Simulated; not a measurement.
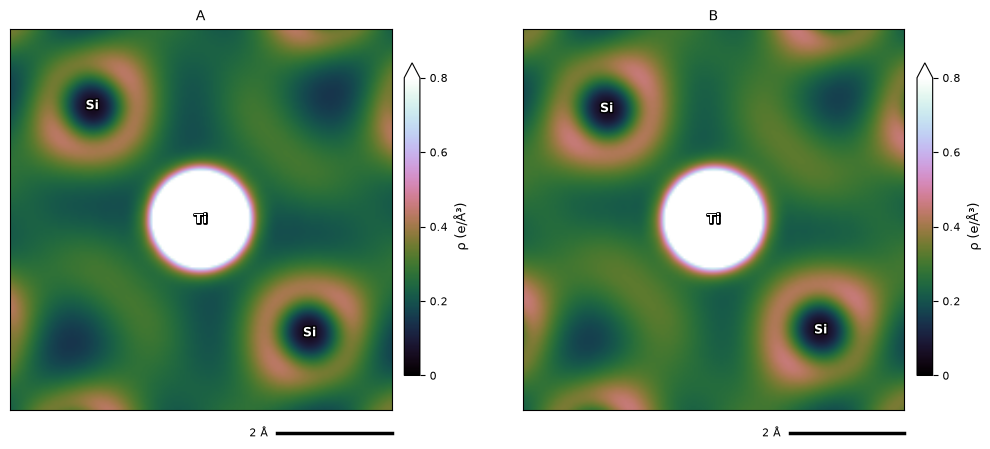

TiSi2. The valence pseudo-density of two cells that differ in size and shape, on the (011) plane of each (indices in the axes of the calculation cell), at one length scale and on one colour scale; one has 13.1 and the other 14.1 Å³ an atom.

Computed with DFT, PBE, PAW with the program's default frozen-core files, scalar-relativistic.

The density is the valence pseudo-density of a PAW calculation; it isn't the true density close to the nuclei.

The larger cell:

```xyz
6
Lattice="0.0000 4.1180 4.3041 2.3865 0.0000 4.3041 2.3865 4.1180 0.0000" Properties=species:S:1:pos:R:3 pbc="T T T"
Ti    3.5797    6.1770    6.4562
Ti    2.3865    4.1180    4.3041
Si    1.1932    0.6836    2.1521
Si    1.1932    3.4344    2.1521
Si    2.3865    1.3754    4.3041
Si    2.3865    6.8606    4.3041
```

The smaller cell: a = 5.805 Å, b = 4.785 Å, c = 4.662 Å, α = 75.82°, β = 53.04°, γ = 51.14°.

Q: Which is the denser cell? Describe the effect of the change.

A: Panel B is the smaller cell, by 7 % in volume. From the larger cell to the smaller, one Ti–Si contact goes from 2.74 to 2.69 Å, and the density at its midpoint from 0.26 to 0.28 e/Å³; the pressure goes from 0.6 to 13 GPa.

Time and hardware: of two timed runs behind this (inputs of 6 atoms), the shorter took 4.3 s of wall time and the longer 4.6 s, on 2 threads of Intel Xeon 6975P-C (Granite Rapids). Launch command: `dft run input.yaml --threads 2 --pin off --max-ram 6144MiB --backend cpu --events-out ev --progress --plain --runs-dir out`. The hosts were shared, and the program was a development build.
